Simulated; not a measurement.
System: Al, space group P6_3/mmc (No. 194).

Starting cell:
```
CELL_PARAMETERS angstrom
2.67303 0.00000 0.00000
-1.33652 2.31492 0.00000
0.00000 0.00000 4.37847
ATOMIC_POSITIONS crystal
Al 0.66667 0.33333 0.75000
Al 0.33333 0.66667 0.25000
```

How it was computed, with an electronic-structure code: harmonic phonon frequencies at the zone centre with atoms at rest in the given cell, without the long-range term of polar modes, the three translations left out, imaginary frequencies are negative; plane waves with PAW datasets, Γ-centred k mesh. Level: PBEsol, no spin polarisation.

```json
{"setting": "wave cutoff", "value": "420 eV"}
{"setting": "k mesh", "value": "18×18×10"}
{"setting": "occupations", "value": "Fermi–Dirac"}
{"setting": "smearing width", "value": "0.15 eV"}
{"setting": "pressure", "value": "22 GPa"}
{"setting": "phonon method", "value": "linear response"}
```

What does the calculation give for the zone-centre optical phonon frequencies (the three acoustic modes are left out)?

No frequency is imaginary, so the structure is stable to these displacements (zone-boundary modes weren't tested here). The highest mode lies at 438.9 cm⁻¹. The optical modes lie at 203.6 (×2), 438.9 cm⁻¹.

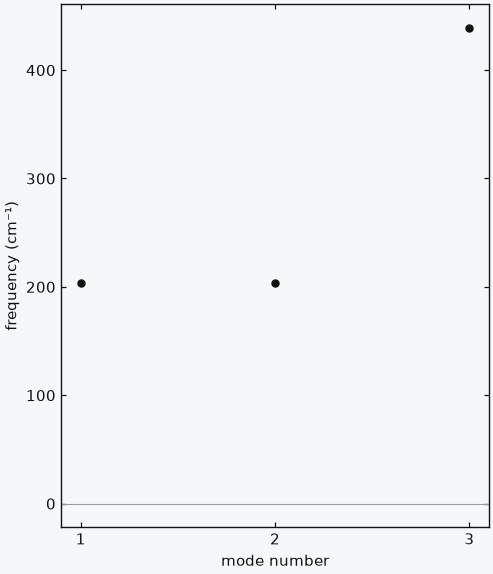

Note: metal sensitive to the k mesh.

Run time: the PBEsol phonon run behind this needed 11 s of wall time on one thread of Intel Xeon 6975P-C (Granite Rapids), with a peak memory of 0.63 GiB. The command was `dft run input.yaml --threads 1 --pin off --max-ram 3072MiB --backend cpu --events-out ev --progress --plain --runs-dir out`. The host was shared, so the time is rough. The program was a development build.
